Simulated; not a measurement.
Ba₇Ti₈SnO₂₄: single-point calculation (part 2 of 2)

Continued. System: Ba₇Ti₈SnO₂₄ (defect cell, 40 atoms in the cell). Method: DFT PBE, scalar-relativistic, plane waves, PAW, spin-polarised; cutoff 420 eV, 3×3×3 k-mesh, Gaussian smearing of 0.05 eV, collinear spins. The structure derives from an entry of the Crystallography Open Database.

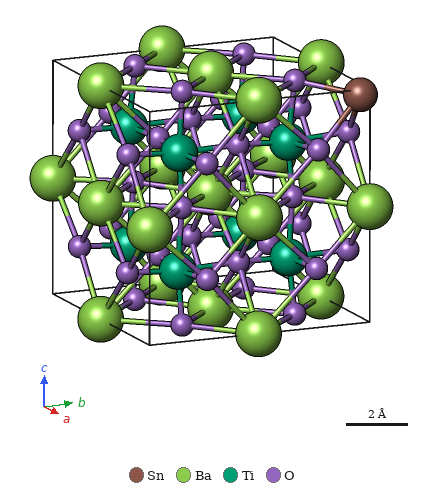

Fig. 1: The structure (ball-and-stick view of the cell of the calculation, seen slightly off an axis). An atom can appear more than once, as a periodic image.

Output, continued:
```
  k-point 0 ↑: bands = ["-46.2747", "-46.2120", "-46.2114", "-46.2113", "-46.1037", "-46.1035", "-46.1035", "-46.0775", "-22.5817", "-22.5815", "-22.5801", "-22.5071", "-22.5067", "-22.5057", "-22.5055", "-22.5046", "-22.5044", "-22.4919", "-22.4917", "-22.4915", "-22.4085", "-22.4084", "-22.4079", "-22.4054", "-22.4053", "-22.3960", "-22.3920", "-22.3919", "-22.3850", "-22.3517", "-22.3515", "-22.3293", "-14.5535", "-14.4497", "-14.4495", "-14.4060", "-14.3611", "-14.3610", "-14.3174", "-9.4971",
      "-9.4970", "-9.4494", "-9.4491", "-9.4241", "-7.0973", "-6.9353", "-6.9351", "-6.7416", "-6.3942", "-6.3940", "-6.3874", "-6.1958", "-6.1229", "-6.1228", "-6.0779", "-6.0778", "-6.0307", "-6.0021", "-5.9906", "-5.9905", "-5.9492", "-5.9491", "-5.8298", "-5.8167", "-5.8165", "-5.7816", "-5.7635", "-5.7632", "-0.3768", "-0.3767", "-0.3676", "0.1819", "0.1820", "0.2002", "0.2340", "0.2341", "0.2360", "0.3169", "0.3177", "0.3178",
      "0.4079", "0.4098", "0.4099", "0.5334", "0.5335", "0.5362", "0.6486", "0.6536", "0.6536", "4.2183", "5.6678", "5.8834", "5.9075", "5.9077", "6.1210", "6.1213", "6.1623", "6.1628", "6.2244", "6.3776", "6.3777", "6.4051", "6.5139", "6.5143", "6.8354", "7.0050", "7.0063", "7.1686", "7.3312", "7.3317", "7.3975", "7.4034", "7.4057", "7.4058", "7.4074", "7.4128", "7.4129", "7.6460", "7.6466", "7.6644",
      "7.8574", "7.8574", "7.8860", "7.9847", "7.9848", "8.0264", "8.0264", "8.0918", "8.1512", "8.3043", "8.3046", "8.3171", "8.4204", "8.4210", "8.4693", "8.4695", "8.5019", "8.7135", "8.7136", "8.8871", "8.9680", "8.9685", "8.9696", "9.1211", "9.1330", "9.1340", "9.1862", "9.1863", "9.2407", "9.2526", "9.2620", "9.2626", "9.5074", "9.6361", "9.6363", "9.9034", "9.9036", "9.9613", "10.0859", "10.0869",
      "10.0872", "10.2724", "12.5141", "12.5156", "12.6525", "12.6659", "12.6665", "12.8516", "13.7748", "13.7755", "13.8059", "13.8721", "13.9342", "13.9348", "13.9536", "13.9540", "13.9662", "14.0219", "14.0221", "14.0249", "14.2607", "14.2956", "14.2959", "14.3750", "14.4575", "14.4582", "14.5211", "14.5217", "14.5731", "14.6785", "14.6788", "15.0628", "15.1545", "15.1547", "15.3796", "15.3813", "15.9585", "15.9589", "15.9972", "16.3035",
      "16.3036", "16.7619", "16.8967", "16.8975"]
  k-point 1 ↑: bands = ["-46.2747", "-46.2120", "-46.2114", "-46.2113", "-46.1037", "-46.1035", "-46.1035", "-46.0775", "-22.5816", "-22.5808", "-22.5749", "-22.5071", "-22.5063", "-22.5055", "-22.5049", "-22.5006", "-22.5004", "-22.4976", "-22.4916", "-22.4914", "-22.4114", "-22.4110", "-22.4082", "-22.4060", "-22.4011", "-22.3959", "-22.3936", "-22.3922", "-22.3800", "-22.3605", "-22.3517", "-22.3315", "-14.5298", "-14.4670", "-14.4348", "-14.4047", "-14.3765", "-14.3566", "-14.3309", "-9.4972",
      "-9.4970", "-9.4498", "-9.4491", "-9.4241", "-7.0489", "-6.8448", "-6.8180", "-6.7124", "-6.5539", "-6.5375", "-6.2860", "-6.1794", "-6.1297", "-6.1081", "-6.0622", "-6.0527", "-6.0156", "-6.0015", "-5.9797", "-5.9596", "-5.9386", "-5.9289", "-5.9247", "-5.8596", "-5.8507", "-5.8302", "-5.8005", "-5.7933", "-0.2570", "-0.2425", "-0.1549", "0.0688", "0.0799", "0.2313", "0.2797", "0.2906", "0.2960", "0.3141", "0.3276", "0.3319",
      "0.3438", "0.3455", "0.4133", "0.4199", "0.4923", "0.4963", "0.5248", "0.5627", "0.5654", "4.2968", "5.7669", "5.9369", "6.0235", "6.0288", "6.1514", "6.1908", "6.3180", "6.3495", "6.3906", "6.4851", "6.4984", "6.5821", "6.6709", "6.6833", "6.8127", "6.9055", "6.9344", "7.1035", "7.1643", "7.2810", "7.3402", "7.3704", "7.3935", "7.4173", "7.4267", "7.4799", "7.5415", "7.5679", "7.5803", "7.6425",
      "7.6816", "7.7505", "7.7826", "7.8093", "7.8805", "7.9620", "7.9787", "8.0040", "8.1678", "8.1996", "8.4019", "8.4269", "8.4476", "8.4896", "8.5063", "8.5717", "8.6128", "8.6851", "8.7387", "8.7898", "8.7981", "8.9304", "8.9307", "9.0181", "9.0554", "9.0948", "9.1598", "9.1788", "9.2056", "9.2738", "9.2954", "9.3495", "9.3736", "9.5307", "9.5413", "9.6698", "9.7296", "9.8592", "9.8594", "9.9328",
      "10.0836", "10.4523", "12.5458", "12.6802", "12.8397", "12.8703", "12.9787", "13.0161", "13.4422", "13.5549", "13.6154", "13.6743", "13.7806", "13.7960", "13.9110", "13.9297", "13.9704", "13.9789", "14.0119", "14.0715", "14.1394", "14.1690", "14.2143", "14.3210", "14.3311", "14.4557", "14.5259", "14.6648", "14.8983", "14.9393", "15.1100", "15.1587", "15.2394", "15.4654", "15.6614", "15.8150", "15.9408", "16.0624", "16.1072", "16.3857",
      "16.5849", "16.7073", "16.7872", "16.9302"]
  k-point 2 ↑: bands = ["-46.2747", "-46.2120", "-46.2114", "-46.2113", "-46.1037", "-46.1035", "-46.1035", "-46.0775", "-22.5815", "-22.5806", "-22.5752", "-22.5066", "-22.5064", "-22.5051", "-22.5048", "-22.5013", "-22.5005", "-22.4973", "-22.4918", "-22.4914", "-22.4115", "-22.4111", "-22.4081", "-22.4059", "-22.4011", "-22.3959", "-22.3935", "-22.3922", "-22.3802", "-22.3607", "-22.3515", "-22.3315", "-14.5297", "-14.4673", "-14.4346", "-14.4046", "-14.3766", "-14.3567", "-14.3308", "-9.4972",
      "-9.4970", "-9.4496", "-9.4493", "-9.4241", "-7.0490", "-6.8444", "-6.8182", "-6.7123", "-6.5537", "-6.5374", "-6.2861", "-6.1795", "-6.1298", "-6.1083", "-6.0623", "-6.0527", "-6.0156", "-6.0013", "-5.9799", "-5.9596", "-5.9390", "-5.9289", "-5.9245", "-5.8597", "-5.8505", "-5.8305", "-5.8003", "-5.7930", "-0.2568", "-0.2423", "-0.1551", "0.0687", "0.0799", "0.2315", "0.2796", "0.2906", "0.2959", "0.3141", "0.3276", "0.3319",
      "0.3438", "0.3455", "0.4132", "0.4197", "0.4923", "0.4965", "0.5249", "0.5627", "0.5654", "4.2969", "5.7667", "5.9372", "6.0238", "6.0287", "6.1520", "6.1911", "6.3179", "6.3496", "6.3905", "6.4857", "6.4989", "6.5820", "6.6706", "6.6834", "6.8125", "6.9049", "6.9339", "7.1037", "7.1646", "7.2814", "7.3399", "7.3702", "7.3930", "7.4170", "7.4265", "7.4799", "7.5413", "7.5680", "7.5806", "7.6421",
      "7.6816", "7.7505", "7.7826", "7.8094", "7.8802", "7.9620", "7.9791", "8.0042", "8.1680", "8.1993", "8.4016", "8.4270", "8.4474", "8.4897", "8.5065", "8.5717", "8.6125", "8.6853", "8.7386", "8.7903", "8.7979", "8.9306", "8.9309", "9.0180", "9.0551", "9.0952", "9.1593", "9.1784", "9.2055", "9.2742", "9.2956", "9.3491", "9.3735", "9.5305", "9.5416", "9.6698", "9.7296", "9.8589", "9.8593", "9.9326",
      "10.0841", "10.4523", "12.5440", "12.6797", "12.8408", "12.8716", "12.9791", "13.0167", "13.4436", "13.5560", "13.6162", "13.6747", "13.7800", "13.7953", "13.9109", "13.9292", "13.9702", "13.9786", "14.0117", "14.0715", "14.1395", "14.1691", "14.2142", "14.3205", "14.3309", "14.4558", "14.5247", "14.6648", "14.8987", "14.9391", "15.1104", "15.1589", "15.2398", "15.4642", "15.6633", "15.8146", "15.9417", "16.0625", "16.1066", "16.3861",
      "16.5843", "16.7070", "16.7865", "16.9298"]
  k-point 13 ↓: bands = ["-46.2747", "-46.2120", "-46.2114", "-46.2113", "-46.1037", "-46.1035", "-46.1035", "-46.0776", "-22.5760", "-22.5758", "-22.5740", "-22.5030", "-22.5025", "-22.5019", "-22.5006", "-22.5000", "-22.4996", "-22.4974", "-22.4967", "-22.4963", "-22.4137", "-22.4135", "-22.4132", "-22.4008", "-22.4006", "-22.3994", "-22.3902", "-22.3900", "-22.3766", "-22.3637", "-22.3632", "-22.3386", "-14.4850", "-14.4423", "-14.4414", "-14.4116", "-14.3813", "-14.3809", "-14.3619", "-9.4971",
      "-9.4970", "-9.4500", "-9.4496", "-9.4240", "-6.9498", "-6.7087", "-6.6655", "-6.6082", "-6.4916", "-6.4864", "-6.4762", "-6.2680", "-6.1460", "-6.1295", "-6.1109", "-6.0698", "-6.0184", "-6.0004", "-5.9884", "-5.9827", "-5.9619", "-5.9385", "-5.9306", "-5.9187", "-5.9093", "-5.8758", "-5.8332", "-5.8305", "-0.1124", "-0.1109", "0.0762", "0.0989", "0.1133", "0.1328", "0.1398", "0.1742", "0.1836", "0.2032", "0.2040", "0.2536",
      "0.2597", "0.2756", "0.3905", "0.4087", "0.5149", "0.5779", "0.6022", "0.6102", "0.6429", "4.2932", "6.0477", "6.2352", "6.2380", "6.3266", "6.4058", "6.4220", "6.4890", "6.5187", "6.5596", "6.6243", "6.6757", "6.7495", "6.8275", "6.8774", "6.8874", "6.9576", "6.9778", "7.0398", "7.0536", "7.0983", "7.1329", "7.3058", "7.3645", "7.4139", "7.4361", "7.4434", "7.5005", "7.5018", "7.5274", "7.5570",
      "7.6150", "7.6197", "7.6856", "7.7349", "7.7757", "7.8153", "7.8181", "7.8851", "7.9596", "8.0160", "8.0521", "8.0722", "8.0957", "8.2207", "8.2988", "8.3098", "8.4580", "8.6967", "8.9134", "8.9877", "9.0464", "9.0468", "9.1043", "9.1310", "9.1545", "9.2008", "9.2244", "9.2399", "9.2871", "9.3457", "9.3580", "9.3730", "9.4312", "9.4463", "9.4905", "9.5308", "9.5652", "9.6338", "9.7144", "9.7380",
      "9.7601", "10.2890", "12.8689", "12.9915", "13.0535", "13.1357", "13.1700", "13.2568", "13.4623", "13.4796", "13.5267", "13.5893", "13.6391", "13.6624", "13.7081", "13.7185", "13.7566", "13.7841", "13.7854", "13.8019", "13.8704", "13.9476", "13.9586", "14.0084", "14.1333", "14.1413", "15.4120", "15.4131", "15.5388", "15.6047", "15.6073", "15.6731", "15.7002", "15.7868", "15.8910", "15.9058", "16.1776", "16.4355", "16.4385", "16.4937",
      "16.7515", "16.8009", "16.8969", "16.9436"]
--- Löwdin populations: 40 sites ---
  site symbol       q [e]    m [muB]
     0     Sn     13.1150     0.0000
     1     Ba      8.2258     0.0000
     2     Ba      8.2258     0.0000
     3     Ba      8.2254     0.0000
     4     Ba      8.2258     0.0000
     5     Ba      8.2254     0.0000
     6     Ba      8.2254     0.0000
     7     Ba      8.2236     0.0000
     8     Ti     10.7963     0.0000
     9     Ti     10.7991     0.0000
    10     Ti     10.7991     0.0000
    11     Ti     10.7940     0.0000
    12     Ti     10.7991     0.0000
    13     Ti     10.7940     0.0000
    14     Ti     10.7940     0.0000
    15     Ti     10.8034     0.0000
    16      O      6.8342    -0.0000
    17      O      6.8920    -0.0000
    18      O      6.8172    -0.0000
    19      O      6.8651    -0.0000
    20      O      6.8172    -0.0000
    21      O      6.8650    -0.0000
    22      O      6.8292    -0.0000
    23      O      6.8486    -0.0000
    24      O      6.8342    -0.0000
    25      O      6.8171    -0.0000
    26      O      6.8171    -0.0000
    27      O      6.8288    -0.0000
    28      O      6.8917    -0.0000
    29      O      6.8650    -0.0000
    30      O      6.8648    -0.0000
    31      O      6.8484    -0.0000
    32      O      6.8341    -0.0000
    33      O      6.8171    -0.0000
    34      O      6.8916    -0.0000
    35      O      6.8649    -0.0000
    36      O      6.8171    -0.0000
    37      O      6.8289    -0.0000
    38      O      6.8647    -0.0000
    39      O      6.8484    -0.0000
  spilling = 0.008106 (of n_electrons = 324.000000)
--- Bader charges: 40 sites ---
  site symbol  charge [e]  shift [e]    m [muB]
     0     Sn      1.3989     0.0003     0.0000
     1     Ba      1.5373     0.0000     0.0000
     2     Ba      1.5373     0.0000     0.0000
     3     Ba      1.5338     0.0000     0.0000
     4     Ba      1.5373     0.0000     0.0000
     5     Ba      1.5338     0.0000     0.0000
     6     Ba      1.5339     0.0000     0.0000
     7     Ba      1.5361     0.0000     0.0000
     8     Ti      2.1929     0.0044     0.0000
     9     Ti      2.1962     0.0044     0.0000
    10     Ti      2.1963     0.0044     0.0000
    11     Ti      2.2038     0.0041     0.0000
    12     Ti      2.1962     0.0044     0.0000
    13     Ti      2.2038     0.0041     0.0000
    14     Ti      2.2038     0.0041     0.0000
    15     Ti      2.1925     0.0043     0.0000
    16      O     -1.2258     0.0016     0.0000
    17      O     -1.2522     0.0012     0.0000
    18      O     -1.2278     0.0016     0.0000
    19      O     -1.2385     0.0015     0.0000
    20      O     -1.2277     0.0016     0.0000
    21      O     -1.2385     0.0015     0.0000
    22      O     -1.2633     0.0008     0.0000
    23      O     -1.2382     0.0015     0.0000
    24      O     -1.2258     0.0016     0.0000
    25      O     -1.2276     0.0016     0.0000
    26      O     -1.2278     0.0016     0.0000
    27      O     -1.2631     0.0008     0.0000
    28      O     -1.2521     0.0012     0.0000
    29      O     -1.2385     0.0015     0.0000
    30      O     -1.2384     0.0015     0.0000
    31      O     -1.2379     0.0015     0.0000
    32      O     -1.2257     0.0016     0.0000
    33      O     -1.2276     0.0016     0.0000
    34      O     -1.2520     0.0012     0.0000
    35      O     -1.2384     0.0015     0.0000
    36      O     -1.2277     0.0016     0.0000
    37      O     -1.2631     0.0008     0.0000
    38      O     -1.2383     0.0015     0.0000
    39      O     -1.2379     0.0015     0.0000
  estimated error of the sums over rays = 5.4e-4 e
```

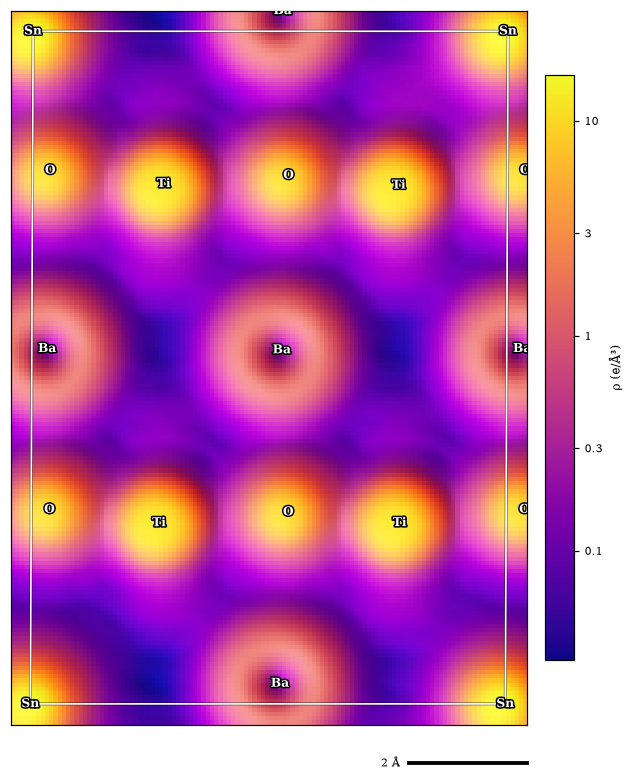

Fig. 2: Valence charge density (pseudo) on the (011̄) plane of the calculation cell. The section cuts through Sn, Ba, Ti and O sites. Ti–O (1.87 Å): ρ is about 0.88 e/Å³ halfway. Sn–O (2.36 Å): the density is about 0.36 e/Å³ at the midpoint. Ba–O (2.71 Å): the density is about 0.25 e/Å³ at the midpoint, with its minimum of 0.21 e/Å³ about 1.5 Å from Ba. Ti–O (1.93 Å): ρ at the midpoint is about 0.75 e/Å³. Ti–O (2.10 Å): ρ at the midpoint is about 0.48 e/Å³. Away from the nuclei the density in this plane falls to 0.03 e/Å³ at its lowest. The fields are those of the smooth PAW valence density.

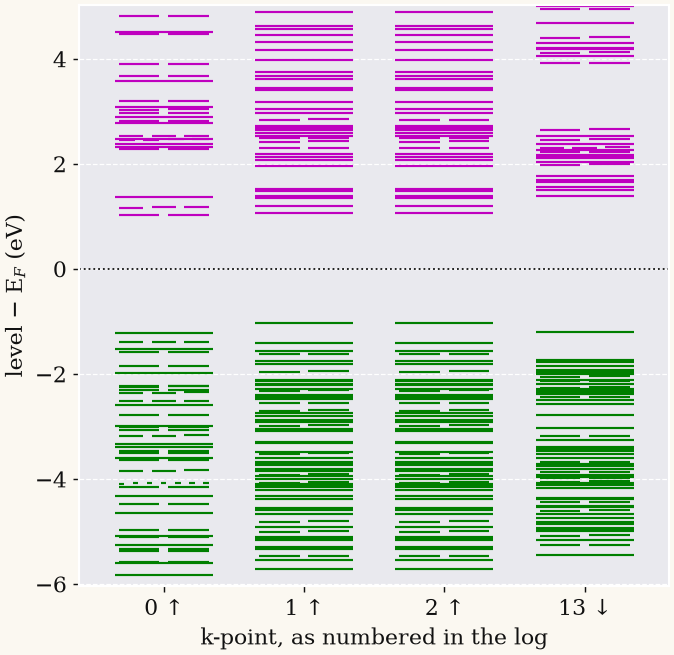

Fig. 3: Kohn–Sham levels near the Fermi level (dotted) at the few k-points that the log prints; levels within 0.02 eV of each other stand side by side. Among these points the highest filled and lowest empty levels are 2.06 eV apart, which is the gap on the mesh.

Summary:

| quantity | value |
| --- | --- |
| outcome | converged |
| electrons treated | 324 |
| free energy | −81347.0872 eV |
| Fermi energy | 11.484 eV |
| gap on the k-point mesh | 2.06 eV |
| net moment of the cell | 0.00 μB |
| integrated absolute moment | 0.00 μB |
| largest force (length of the vector) | 0.007 eV/Å |
| hardware | 4 threads of Arm Neoverse V2, 24 GiB of memory available, shared host |
| wall time | 6.1 min (CPU time 24 min) |
| peak memory | 3.6 GiB |

Remarks:

The program warns: starting moments were lost or changed.
